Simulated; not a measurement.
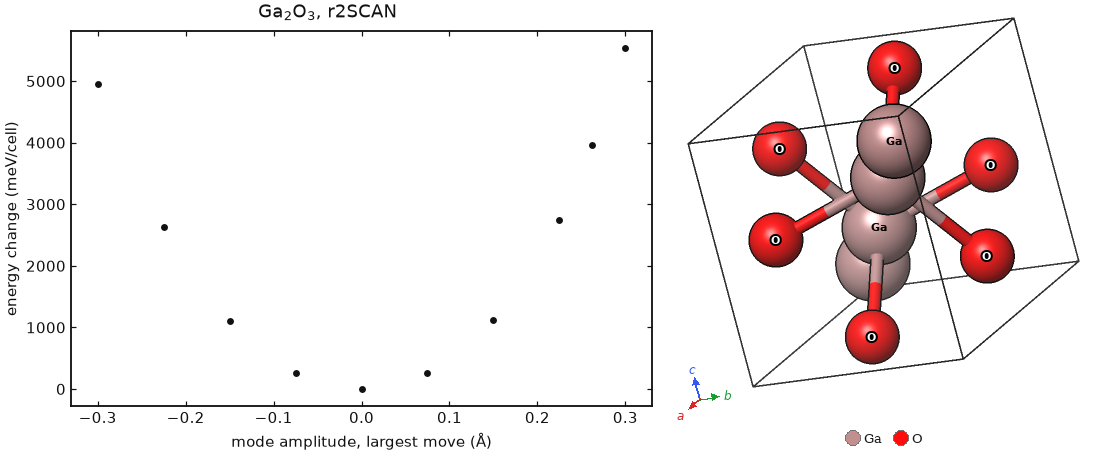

The figure shows the energy change against mode amplitude for Ga₂O₃, space group R-3c (No. 167). The cell is drawn beside the plot.

Structure:
```xyz
10
Lattice="2.4923 1.4389 4.4807 -2.4923 1.4389 4.4807 0.0000 -2.8779 4.4807" Properties=species:S:1:pos:R:3 pbc="T T T"
Ga    0.0000    0.0000    4.7773
Ga    0.0000    0.0000    1.9437
Ga    0.0000    0.0000    8.6647
Ga    0.0000    0.0000   11.4983
O    -0.9788    1.4389    7.8412
O    -0.7567   -1.5672    7.8412
O     1.7356    0.1282    7.8412
O     0.9788   -1.4389    5.6008
O     0.7567    1.5672    5.6008
O    -1.7356   -0.1282    5.6008
```

Displacement pattern for amplitude 1 (x, y, z for each atom, in the order of the cell):
```csv
atom,x,y,z
Ga1,-0.78,0.47,0.00
Ga2,-0.65,-0.65,0.00
Ga3,0.78,-0.47,0.00
Ga4,0.65,0.65,0.00
O5,1.00,-0.01,-0.09
O6,0.10,-0.39,0.69
O7,0.22,0.57,-0.60
O8,-1.00,0.01,0.09
O9,-0.10,0.39,-0.69
O10,-0.22,-0.57,0.60
```

Method: a normal mode of the cell frozen into a crystal at growing amplitude, by plane-wave density functional theory with PAW datasets, free energies less that of the undisturbed cell, pressure positive in compression; scalar-relativistic. Level: r2SCAN, no spin polarisation.

wave cutoff 500 eV; k mesh 6×6×6; occupations Gaussian; smearing width 0.05 eV; k shift (0, 0, 0) (mesh steps); start relaxed.

From this curve and the settings, what does the calculation give for the force along the mode, pressure and gap on the k mesh at the same points?

The force along the mode falls from 36.9 eV/Å at mode amplitude −0.3000 Å to −47.5 eV/Å at 0.3000 Å, and changes sign near 0.000 Å. The pressure goes from 17.7 GPa at mode amplitude −0.3000 Å to 25.6 GPa at 0.3000 Å, not monotonically, with a low of 0.0 GPa at 0.0000 Å. The gap on the k mesh stays open and runs from 2.268 eV at mode amplitude −0.3000 Å to 2.450 eV at 0.3000 Å, with its largest value, 3.551 eV, at 0.0000 Å.

```tsv
mode amplitude, largest move (Å)	force along the mode (eV/Å)	pressure (GPa)	gap on the k mesh (eV)
-0.3000	36.9	17.7	2.268
-0.2250	25.4	10.0	2.643
-0.1500	15.4	4.5	3.014
-0.0750	7.2	1.1	3.343
0.0000	0.0	0.0	3.551
0.0750	-7.2	1.2	3.405
0.1500	-15.9	5.3	3.042
0.2250	-28.4	13.1	2.709
0.2625	-36.9	18.6	2.571
0.3000	-47.5	25.6	2.450
```

Timing: 10 of the runs behind this (r2SCAN single point; inputs of 10 atoms) took 8.3 to 40 s of wall time each (median 30 s), on 2 threads of virtual AMD Turin (Zen 5). Launch command: `dft run input.yaml --threads 2 --pin off --max-ram 5120MiB --backend cpu --events-out ev --progress --plain --runs-dir out`. The hosts were shared, so the times are rough. The program was a development build.
